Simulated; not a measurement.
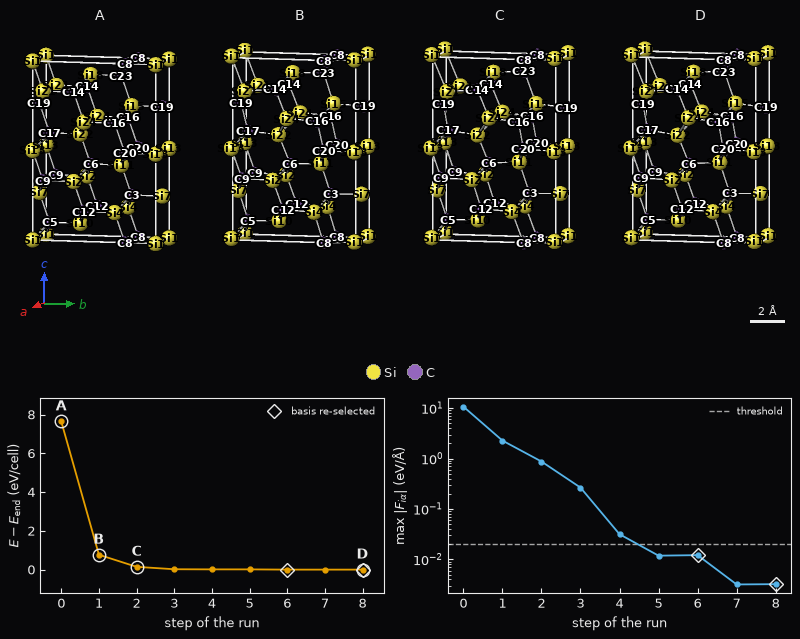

Frames of a relaxation of an interface cell of composition SiC, marked on the history of the run. Style: ball-and-stick. Shown: the cell of the calculation, slightly off an axis.

Case: antiphase boundary on (2 1 1), species swapped.

Method: DFT PBEsol, scalar-relativistic, plane waves, PAW. (plane-wave cutoff 420 eV; k-point mesh 10 × 4 × 3; occupations gaussian; smearing width 0.05 eV; no spin polarisation; cell relaxed at fixed a, b, alpha, beta, gamma; force threshold 0.02 eV/Å; at most 45 steps)

What happens along the run?

Over 6 accepted moves (8 points after the start) the energy falls by 7.642 eV per cell of the calculation. The largest force component goes from 11 to 0.0032 eV/Å. Pressure: 15.98 GPa at the start and 0.80 GPa at the end. The SCF was repeated twice at an unchanged geometry on a basis and grid sized afresh for the cell, which shifted the energy by 12.4 meV per cell of the calculation at most. C19 moves most relative to the cell: 0.32 Å along [0 3 −2]. Largest moves by element: C 0.32 Å, Si 0.30 Å. The volume changes by +2.3 %, with a unchanged at 3.081 Å, b unchanged at 7.546 Å, c 10.672 → 10.918 Å (+2.3 %). Some distances before and after: Si1–Si21 1.887 → 2.344 Å, Si10–Si18 1.887 → 2.268 Å, Si22–Si24 1.887 → 2.248 Å, C17–C19 1.887 → 1.584 Å. Bond angles that change, for instance: Si24–Si22–Si24 109.5° → 86.5°, C6–Si22–C17 109.5° → 120.7°, C14–Si24–C16 109.5° → 119.0°. Cost: 4.4 min on 4 threads of Arm Neoverse V1, on a shared host, peak memory 1.1 GiB. Energy changes below include the shifts from bases selected anew. From step 0 to 1: Si22 moves most (0.20 Å), volume +1.9 %, energy −6.875 eV per cell of the calculation. From step 1 to 2: C19 moves most (0.20 Å), volume +0.5 %, energy −0.623 eV per cell of the calculation. From step 2 to 8: Si4 moves most (0.06 Å), energy −0.144 eV per cell of the calculation.
